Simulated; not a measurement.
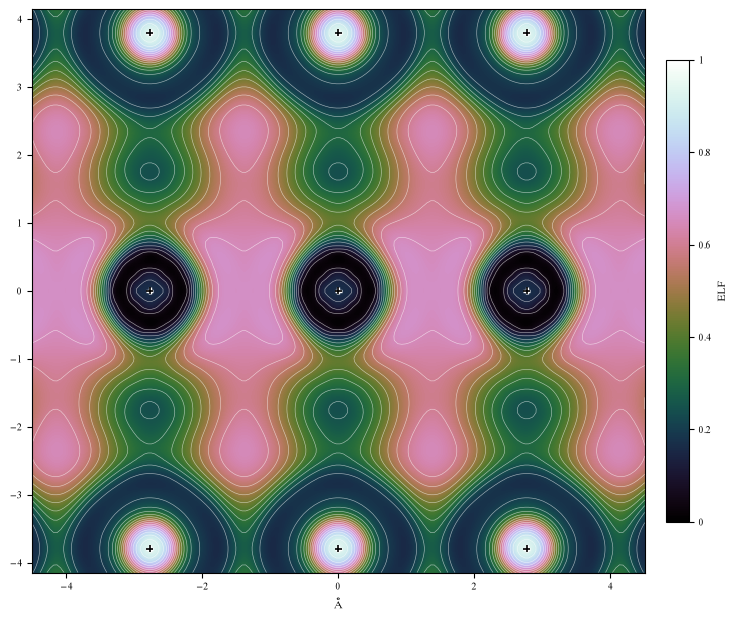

The electron localisation function on a plane through atoms (crosses mark nuclei in the plane).

Computed with an electronic-structure code, DFT r2SCAN, scalar-relativistic, plane waves, PAW.

Candidates:
A. Al₃Cu, a = 2.77 Å, b = 2.77 Å, c = 7.59 Å, α = 90.00°, β = 90.00°, γ = 90.00°. Space group P4/mmm; a cell that goes back to a database of computed crystals (as listed there, or changed since), not necessarily the ambient phase; computed without spin polarisation.
B. SnSe, a = 4.16 Å, b = 4.16 Å, c = 10.66 Å, α = 90.00°, β = 90.00°, γ = 90.00°. Space group P4/nmm; a structure from a database of computed crystals, not necessarily the ambient phase; changed on purpose from its base cell (strain -0.030 along x and y, -0.030 along z, atoms carried along); not relaxed (largest force 0.7 eV/Å); computed pressure about 3 GPa in this cell.

Question: Which system is this?

Answer: Candidate A: Al₃Cu on the (100) plane of the conventional cell, which holds Al and Cu. Al–Al (2.77 Å): the ELF peaks at about 0.65 between the atoms. Cu–Cu (2.77 Å): the ELF is about 0.30 at the midpoint: no localised pair shows between them.

Wall times with 4 atoms in the input: r2SCAN single point, 8 s; r2SCAN cell relaxation, 41 s. They ran on one thread of AMD EPYC 9R45 (Zen 5). Each time covers all that its run computed. The hosts were shared with other jobs. The program was a development build.
